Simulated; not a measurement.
CuAu

Input file:

```
crystal:
  lattice:
    - [1.4620466157, 0.8441130071, 4.3121794307]
    - [-1.4620466157, 0.8441130071, 4.3121794307]
    - [0.0, -1.6882260143, 4.3121794307]
  atoms:
    - { symbol: Au, position: [0.0, 0.0, 0.0] }
    - { symbol: Cu, position: [0.5, 0.5, 0.5] }
hamiltonian:
  xc: hse06
  pseudopotentials: { kind: paw }
kpoints:
  mp_grid: { grid: [6, 6, 6] }
scf:
  occupations: { method: fermi_dirac, width: 0.05 }
output:
  forces: true
  stress: true
  eigenvalues: true
  write_density: true
  write_potential: true
  elf: true
  volumetric_format: npy
```

Below, planes, directions and counts refer to the conventional cell (a = 2.92 Å, b = 2.92 Å, c = 12.94 Å, α = 90.00°, β = 90.00°, γ = 120.00°).

Space group R-3m; a cell that goes back to a database of computed crystals (as listed there, or changed since), not necessarily the ambient phase; computed pressure about −6 GPa in this cell.

The calculation used an electronic-structure code, Kohn-Sham DFT of a periodic cell, HSE06, built-in PAW.

**What can the converged valence pseudo-density and electron localisation function tell about the bonding?**

Cu–Cu (2.92 Å): ρ is about 0.11 e/Å³ halfway; the ELF is about 0.15 at the midpoint (no localised pair shows between them).
Au–Au (2.92 Å): ρ is about 0.26 e/Å³ halfway; the ELF is about 0.20 at the midpoint; no shared electron pair shows on this line.

**Does the calculation make it a metal, or give it a gap?**

It is gapless in this calculation (a metal or semimetal).

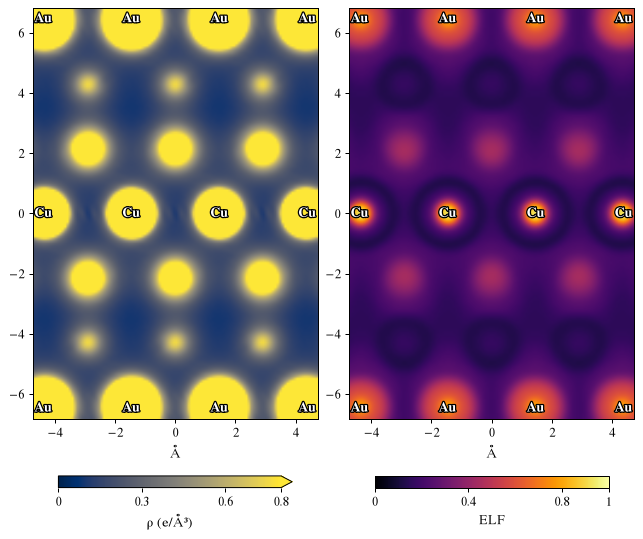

Computed valence pseudo-density and electron localisation function on the (010) plane of the conventional cell, in this order. Atoms just off the plane (Au, 0.8 Å away and Cu, 0.8 Å away) can leave unmarked features too.

Time and hardware: a run of the HSE06 single point behind this (2 atoms in its input) took 26 s (wall time) on one NVIDIA H100 GPU, with 2 threads of AMD EPYC 7R13 (Zen 3). The host was shared, and the program was a development build.
